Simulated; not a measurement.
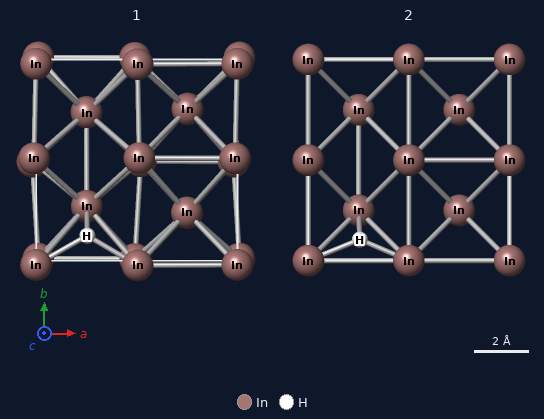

Two geometries of a defect cell of composition In16H, drawn at one scale. One is the start of a relaxation, the other its converged end. Style: ball-and-stick. Shown: the cell of the calculation, along the c axis.

The calculation used an electronic-structure code, DFT PBEsol, scalar-relativistic, plane waves, PAW. Settings: plane-wave cutoff 420 eV; k-point mesh 3 × 3 × 3; occupations gaussian; smearing width 0.1 eV; no spin polarisation; atoms relaxed in a fixed cell; force threshold 0.02 eV/Å; at most 60 steps.

Which one is relaxed?

Structure 1 is the relaxed one. Case: H interstitial, charge +0, atoms relaxed. The energy falls by 0.143 eV per cell of the calculation in 5 geometry steps. Largest force component: 0.65 eV/Å at the start, 0.013 eV/Å at the end. The largest move is that of an In atom, 0.18 Å roughly along −b. Largest moves by element: In 0.18 Å, H 0.15 Å. The lattice vectors keep their values. Near-neighbour distances that change, for instance: In–In 3.726 → 3.445 Å, In–In 3.726 → 3.473 Å, In–In 3.227 → 3.461 Å, In–In 3.726 → 3.504 Å. Among the angles between lasting bonds that change: In–H–In 134.3° → 119.7°, In–H–In 102.1° → 105.3°.

Limits of the set-up: the periodic images lie only 7.5 Å apart, so the values are limited by the cell's size.

The PBEsol relaxation behind this (17 atoms in its input) needed 4.8 min on 4 threads of Arm Neoverse N1, with a peak memory of 1.5 GiB. The command was `dft run input.yaml --threads 4 --pin off --max-ram 8192MiB --backend cpu --events-out ev --progress --plain --runs-dir out`. The host was shared, and the program was a development build.
